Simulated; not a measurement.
## Energy of Al along a shift of atoms along one path

System: Al (C2/m, 2 atoms in the cell).
Method: DFT PBEsol, scalar-relativistic, plane waves, PAW, no spin polarisation.

The 6 runs differ only in the geometry, by a shift of atoms along one path in a fixed cell. The shift s is measured from run 4: Al1 moves along the Cartesian direction (−0.41, −0.41, −0.82), and Al2 with it in fixed proportion. The structure derives from an entry of the Crystallography Open Database.

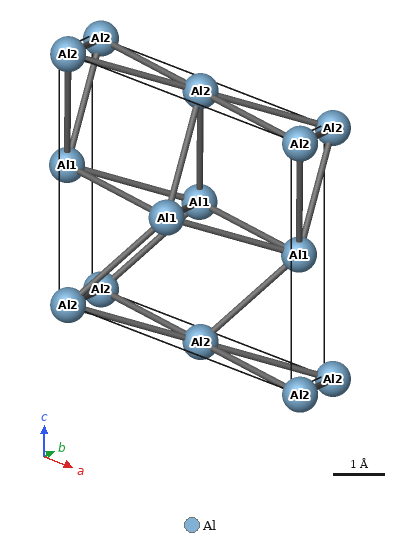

Figure 1. The structure of run 4 (ball-and-stick view of the cell 2 times as large as that of the calculation, set on its symmetry axes, seen slightly off an axis; atoms are numbered from 1 in the order of the input). An atom can appear more than once, as a periodic image.

### Input of run 4
```yaml
crystal:
  lattice:
    - [0.0, -2.02398, -2.02398]
    - [-2.02398, 0.0, -2.02398]
    - [2.02398, 2.02398, -4.04796]
  atoms:
    - { symbol: Al, position: [0.5378244263, 0.5378244263, 0.4999861673] }
    - { symbol: Al, position: [-0.0378244263, -0.0378244263, 1.38327e-05] }
basis:
  ecutwfc: 420
kpoints:
  mp_grid: { grid: [18, 18, 20] }
hamiltonian:
  xc: pbesol
scf:
  occupations: { method: gaussian, width: 0.15 }
output:
  forces: true
  stress: true
  eigenvalues: true
```

Command:
```bash
dft run input.yaml --threads 2 --pin off --max-ram 5120MiB --backend cpu --events-out ev --progress --plain --runs-dir out
```

Lattice vectors (Å) and fractional positions of run 4:
```
   0.000000   -2.023980   -2.023980
  -2.023980    0.000000   -2.023980
   2.023980    2.023980   -4.047960
Al  0.537824  0.537824  0.499986
Al -0.037824 -0.037824  0.000014
```

Run 5 differs from it as follows:
```diff
-    - { symbol: Al, position: [0.5378244263, 0.5378244263, 0.4999861673] }
-    - { symbol: Al, position: [-0.0378244263, -0.0378244263, 1.38327e-05] }
+    - { symbol: Al, position: [0.5453893115, 0.5453893115, 0.4999834008] }
+    - { symbol: Al, position: [-0.0453893115, -0.0453893115, 1.65992e-05] }
```

### Results, with one run withheld

```tsv
run	shift s of Al1 (Å)	free energy per atom, from the lowest run given (meV)	pressure (GPa)	force along the path (eV/Å)
1	−0.4875	69.57	0.92	0.898
2	−0.3375	14.96	−1.13	0.522
3	−0.1125	0.00	−1.71	−0.271
4	0.0000	25.83	−0.71	−0.635
5	0.0375	?	?	?
6	0.0750	53.39	0.33	−0.825
```

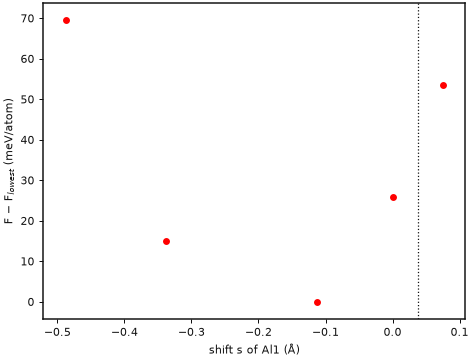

Figure 2. Free energy per atom of the runs given; the dotted line marks run 5.

What should run 5 give?

A cubic polynomial in the coordinate, fitted to the 5 runs given, misses them by at most 0.68 meV per atom. With x = s + 0.1725, it reads F = −3.8517 + 22.845 x + 832 x² + 60.031 x³ (meV per atom). At run 5 it gives 38.19 meV per atom, and the run itself gives 38.72. The slope of the fit gives a force −dF/ds of −0.760 eV/Å along the path (summed over the atoms that move), and the printed forces give −0.737 eV/Å. The fit has its minimum at s = −0.1862 Å.

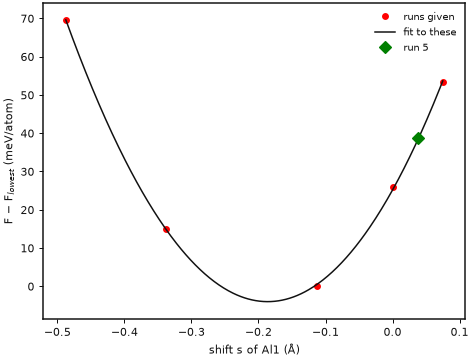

Figure 3. The fit and the withheld run.

### Output, shortened to warnings, some set-up lines, iterations and results (run 5)
```
Basis set: ecut = 420 eV, 663 PW (Γ), exchange–correlation on 40×40×72 points (8 copies of the dense FFT grid, shifted against one another)
Symmetry: 4 space group operations
k-points: 1721 of 6480
Initial density: superposition of atomic densities (neutral atoms: chi_scale 0, normalization atom), corrected by the library's trained network
[...]
SCF iter   1: F=—  HF=-1049.006666 eV  |F-HF|=—  |Δ(HF+E_count)|=         —  Δρ=1.10e-3  dr2=2.49e-4  ethr=1.77e-3  ⟨swp⟩=5.1  Hψ=96639  notcnv=0
SCF iter   2: F=—  HF=-1049.006766 eV  |F-HF|=—  |Δ(HF+E_count)|=   1.00e-4  Δρ=6.51e-4  dr2=9.24e-5  ethr=4.15e-6  ⟨swp⟩=1.6  Hψ=27160  notcnv=0
SCF iter   3: F=—  HF=-1049.006767 eV  |F-HF|=—  |Δ(HF+E_count)|=   8.27e-7  Δρ=3.32e-5  dr2=4.85e-7  ethr=1.54e-6  ⟨swp⟩=1.0  Hψ=11783  notcnv=0
SCF iter   4: F=—  HF=-1049.006767 eV  |F-HF|=—  |Δ(HF+E_count)|=   3.53e-8  Δρ=1.91e-5  dr2=5.46e-7  ethr=8.08e-9  ⟨swp⟩=2.2  Hψ=16231  notcnv=0
SCF iter   5: F=-1049.006767 eV  HF=-1049.006767 eV  |F-HF|=5.13e-9  |Δ(HF+E_count)|=   1.51e-7  Δρ=4.42e-6  dr2=9.57e-9  ethr=8.08e-9  ⟨swp⟩=1.9  Hψ=14704  notcnv=0
SCF iter   6: F=-1049.006767 eV  HF=-1049.006767 eV  |F-HF|=8.98e-10  |Δ(HF+E_count)|=   1.93e-9  Δρ=1.94e-6  dr2=1.62e-9  ethr=1.60e-10  ⟨swp⟩=2.4  Hψ=38702  notcnv=0
SCF 1 converged in 6 iterations: F = -1049.006767 eV  dr2 = 1.62e-9
SCF converged after 6 iterations
Free energy (F): -1049.006767 eV
Harris-Foulkes:  -1049.006767 eV  (|F-HF|=8.98e-10)
Internal energy: -1048.997150 eV  (E = F + TS)
E sigma→0 (E₀):  -1049.001958 eV
Entropy (-TS):   -0.009618 eV (-4.809 meV/atom)
Fermi energy:    7.803188 eV
--- Per-component energies (eV) ---
  E_band       = 20.492322
  E_kinetic    = 45.641739
  E_local      = 18.949033  (includes V_loc(G=0)·N_el)
  E_nonlocal   = 20.938099
  E_hartree    = 0.248081
  E_xc         = -78.765784
  E_vxc        = -58.253975  (∫ρ·V_xc dr)
  E_paw        = -909.471191  (= ΣΔE_a)
  E_vpaw       = -7.278742  (= ΣTr[D̂ρ^β])
  E_aug_tail   = -0.000005  (compensation charges beyond the density's cutoff)
  E_ewald      = -146.575400
  E_core_change = 0.038278  (= ΣΔE_core)
  E_smearing   = -0.009618  (= −TS)
  E_closure    = 0.000000  (closes the sum)
  Σ components = -1049.006767   (vs F -1049.006767, Δ=0.00e0)
--- Forces (eV/Å), atoms counted from 1 ---
  atom   1  Al     0.22959057     0.22959057     0.22177845
  atom   2  Al    -0.22959057    -0.22959057    -0.22177845
  max |Σ_I F_I| component: 5.55e-17 eV/Å
--- Stress (GPa, compression-positive) ---
        0.753467       2.146123      -0.426449
        2.146123       0.753467      -0.426449
       -0.426449      -0.426449      -2.165429
  P = ⅓ Tr σ = -0.2195 GPa (-2.195 kbar)
```

Cost: 6 timed runs behind this (PBEsol single point; inputs of 2 atoms) needed 13 to 14 s of wall time each (median 13 s), on 2 threads of Arm Neoverse V1. The hosts were shared, so the times are rough. The program was a development build.
